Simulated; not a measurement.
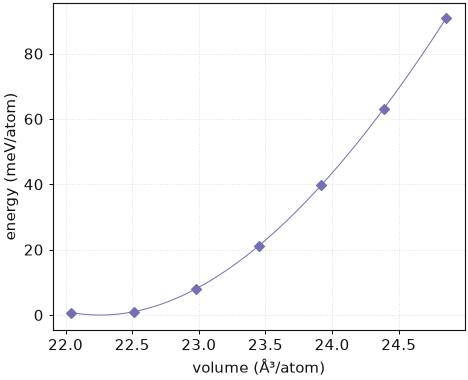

Plotted: energy against volume for TaSe₂, space group R3m (No. 160).

Structure:
```yaml
crystal:
  lattice:
    - [1.73590, 1.00222, 6.73927]
    - [-1.73590, 1.00222, 6.73927]
    - [0.00000, -2.00445, 6.73927]
  atoms:
    - { symbol: Ta, position: [0.99994, 0.99994, 0.99994] }
    - { symbol: Se, position: [0.58417, 0.58417, 0.58417] }
    - { symbol: Se, position: [0.74889, 0.74889, 0.74889] }
```

Computed with an electronic-structure code: plane-wave DFT, no spin polarisation; energies at scaled volumes of the given cell, shape and fractions fixed, counted from the fit's minimum, third-order Birch-Murnaghan fit. Level: LDA.

```tsv
setting	value
k mesh	9×9×9
occupations	Fermi–Dirac
smearing width	0.05 eV
potentials	built-in PAW
wave cutoff	420 eV
density cutoff	1680 eV
```

This calculation gives: equilibrium volume 22.26 Å³/atom and bulk modulus 117 GPa.

Now the level changes from LDA to PBEsol. The second calculation uses k mesh 9×9×9. Predict the effect.

The equilibrium volume rises from 22.26 to 22.77 Å³/atom (+2.3 %) and the bulk modulus falls from 117 to 111 GPa (−5.1 %).

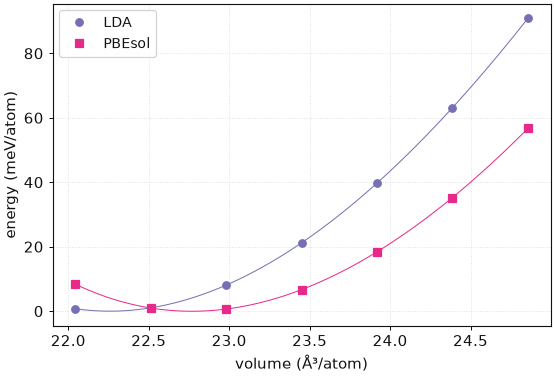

The two results together.

For both, limits of the calculation: shape and atomic fractions are frozen while scaling, which makes layered, chain and framework solids too stiff.

V0 and the bulk modulus come from third-order Birch–Murnaghan fits.

Wall-clock times with 3 atoms in the input: LDA single point (7 runs), 5.8 to 9.9 s each; PBEsol single point (7 runs), 6.7 to 11 s each; LDA equation of state, 48 s; PBEsol equation of state, 58 s. They ran on 2 threads of AMD EPYC 7R43 (Zen 3). This isn't a like-for-like benchmark. The hosts were shared with other jobs. The program was a development build.
